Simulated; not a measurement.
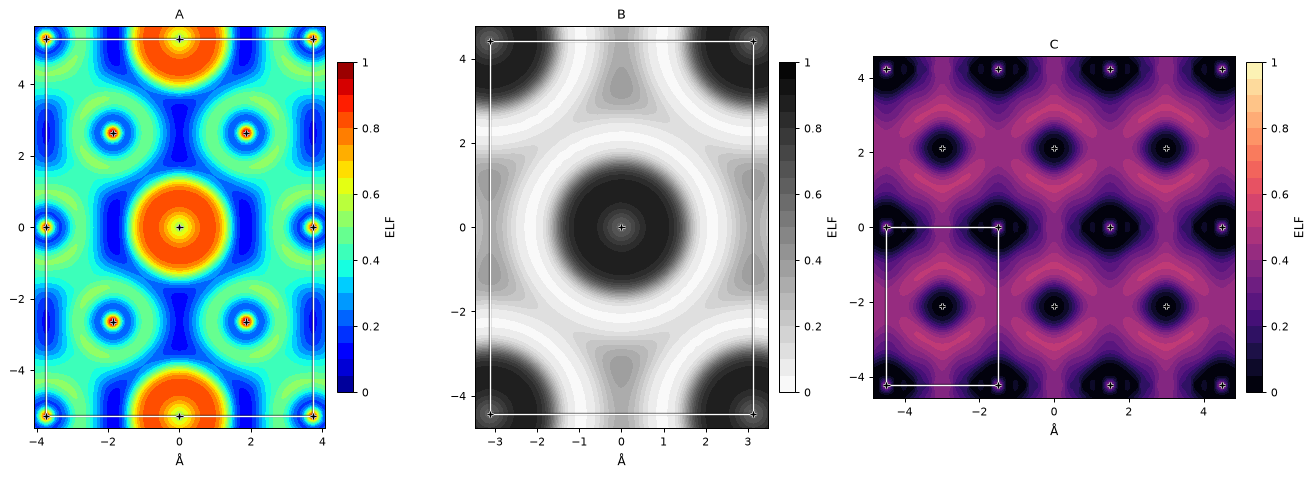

The electron localisation function of 3 systems, each on a plane through atoms (crosses mark nuclei in the plane).

Theory: Kohn-Sham DFT of a periodic cell, PBEsol, all-electron PAW datasets made for the crystal.

System 1: Sn$_{3}$Se, the (011) plane of the conventional cell. Space group Fm-3m; a cell that goes back to a database of computed crystals (as listed there, or changed since), not necessarily the ambient phase; computed pressure about −3 GPa in this cell.

```
Sn Se
1.0
     7.46628    0.00000    0.00000
     0.00000    7.46628    0.00000
     0.00000    0.00000    7.46628
Sn Se
12 4
Direct
  0.50000 0.00000 0.00000
  0.00000 0.50000 0.00000
  0.00000 0.00000 0.50000
  0.50000 0.50000 0.50000
  0.75000 0.25000 0.25000
  0.25000 0.75000 0.25000
  0.25000 0.25000 0.75000
  0.75000 0.75000 0.75000
  0.25000 0.25000 0.25000
  0.75000 0.75000 0.25000
  0.75000 0.25000 0.75000
  0.25000 0.75000 0.75000
  0.00000 0.00000 0.00000
  0.50000 0.50000 0.00000
  0.50000 0.00000 0.50000
  0.00000 0.50000 0.50000
```

System 2: AlRu, the (101) plane of the conventional cell. Space group Pm-3m; computed pressure about −3 GPa in this cell.

```yaml
crystal:
  lattice:
    - [2.99160, 0.00000, 0.00000]
    - [0.00000, 2.99160, 0.00000]
    - [0.00000, 0.00000, 2.99160]
  atoms:
    - { symbol: Ru, position: [0.50000, 0.50000, 0.50000] }
    - { symbol: Al, position: [0.00000, 0.00000, 0.00000] }
```

System 3: Cs, the (11̄0) plane of the conventional cell. Space group Im-3m; a cell that goes back to a database of computed crystals (as listed there, or changed since), not necessarily the ambient phase.

```yaml
crystal:
  lattice:
    - [6.25693, 0.00000, 0.00000]
    - [0.00000, 6.25693, 0.00000]
    - [0.00000, 0.00000, 6.25693]
  atoms:
    - { symbol: Cs, position: [0.00000, 0.00000, 0.00000] }
    - { symbol: Cs, position: [0.50000, 0.50000, 0.50000] }
```

Match each panel to its system.

Answer. Panel A is system 1, Sn$_{3}$Se: the plane holds Sn and Se. Sn–Se (3.23 Å): the ELF is about 0.25 at the midpoint; no localised pair shows between them. Panel B is system 3, Cs: the plane holds Cs. Cs–Cs (5.42 Å): the ELF is about 0.15 at the midpoint; no shared electron pair shows on this line. Panel C is system 2, AlRu: the plane holds Ru and Al. Al–Ru (2.59 Å): the ELF is about 0.40 at the midpoint.

Time and hardware: 3 timed runs behind this (PBEsol band structure) took 3.7 to 17 s of wall time each, on 1 to 2 threads of various AMD EPYC and Intel Xeon processors. Launch command of the longest: `dft run input.yaml --threads 1 --pin off --max-ram 3072MiB --backend cpu --events-out ev --progress --plain --runs-dir out`. The hosts were shared, and the program was a development build.
